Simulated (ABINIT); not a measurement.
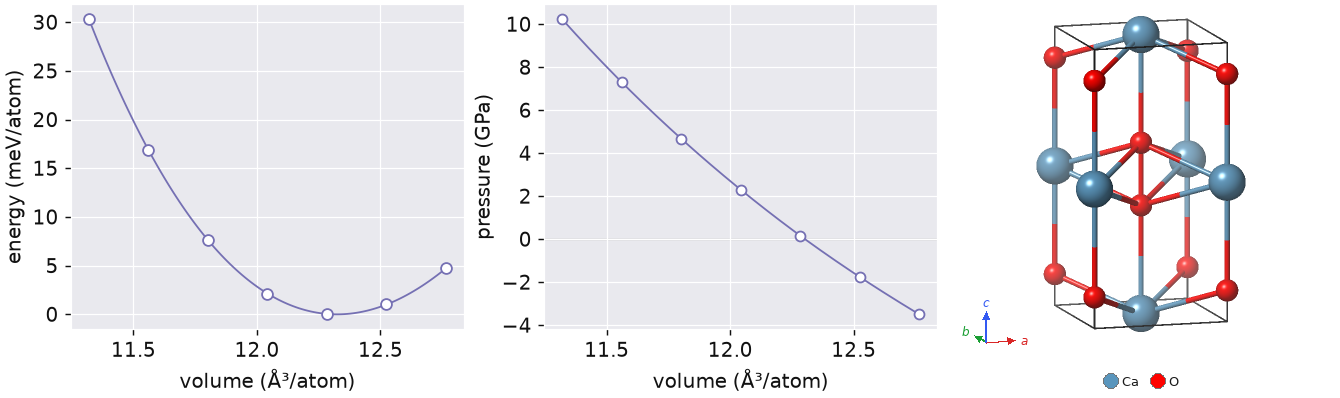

Plotted: energy and pressure against volume for CaO₂, space group I4/mmm (No. 139). The conventional cell is drawn beside the plot.

Structure:
```xyz
3
Lattice="-1.6401 1.6401 3.3576 1.6401 -1.6401 3.3576 1.6401 1.6401 -3.3576" Properties=species:S:1:pos:R:3 pbc="T T T"
Ca    0.0000    0.0000    3.3576
O     0.0000    0.0000    0.7524
O     0.0000    0.0000    5.9627
```

Calculation (ABINIT 10.8.3): plane-wave DFT, no spin polarisation; energies at scaled volumes of the given cell, shape and fractions fixed, counted from the fit's minimum, third-order Birch-Murnaghan fit. Level: PBE.

k mesh 11×11×11; occupations Fermi–Dirac; smearing width 0.05 eV; potentials JTH PAW PBE v2.0; wave cutoff 625.9 eV; program settings ecut fine grid 1224.51 eV.

> What equilibrium volume and bulk modulus follow from the curve?

A third-order Birch–Murnaghan fit gives V0 = 12.32 Å³/atom, B0 = 102 GPa and B′ = 4.3.

> What does the pressure do across the range?

It falls from 10.23 GPa at volume 11.32 Å³/atom to −3.50 GPa at 12.77 Å³/atom, and changes sign near 12.30 Å³/atom.

Caveats: pressures at fixed basis lie under the slope of the energies; the atomic fractions, and in a volume scan the shape, are frozen while scaling, which makes layered, chain and framework solids too stiff.

The PBE equation of state behind this (3 atoms in its input) took 8.5 min (wall time) on one thread of Arm Neoverse V2. Command: `abinit run.abi > log 2>&1`. The host was shared with other jobs, which can slow a run.
